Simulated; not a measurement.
Read the following structure.

```
Y S
1.0
     5.37528    0.00000    0.00000
     0.00000    5.37528    0.00000
     0.00000    0.00000    5.37528
Y S
4 4
Direct
  0.50000 0.00000 0.00000
  0.50000 0.50000 0.50000
  0.00000 0.00000 0.50000
  0.00000 0.50000 0.00000
  0.00000 0.00000 0.00000
  0.00000 0.50000 0.50000
  0.50000 0.00000 0.50000
  0.50000 0.50000 0.00000
```

> Work out the structure from the coordinates.

Chemical formula YS. The lattice is face-centred cubic and the space group Fm-3m (No. 225). Prototype: rock salt (NaCl type). Atoms per cell: 8 (4 Y, 4 S). The polyhedra are YS6 octahedra; they share corners and edges. Y is coordinated by six S in an octahedral arrangement at 2.69 Å. Each S has six Y in an octahedral arrangement at 2.69 Å. The bonds build a three-dimensional framework.

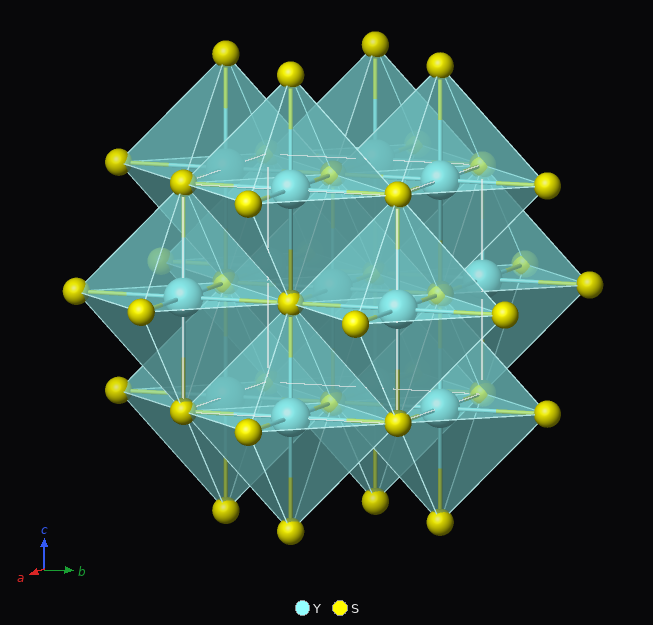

Shown here is a polyhedral view of the crystal, taken slightly off an axis. Thin lines show the conventional unit cell, with boundary atoms drawn in all their periodic places. Some atoms of the next cells are drawn as well. Colours: yttrium light teal, sulfur yellow.

The structure comes from a structure as deposited in the Crystallography Open Database. The cell was then strained or its atoms displaced on purpose. It went into a calculation with the program.

Time and hardware: the run behind this (2 atoms in its input) took 2.2 s of wall time on one thread of Arm Neoverse V2, with a peak memory of 0.32 GiB. The command was `dft run input.yaml --threads 1 --pin off --max-ram 3072MiB --backend cpu --events-out ev --progress --plain --runs-dir out`. The host was shared, and the program was a development build.
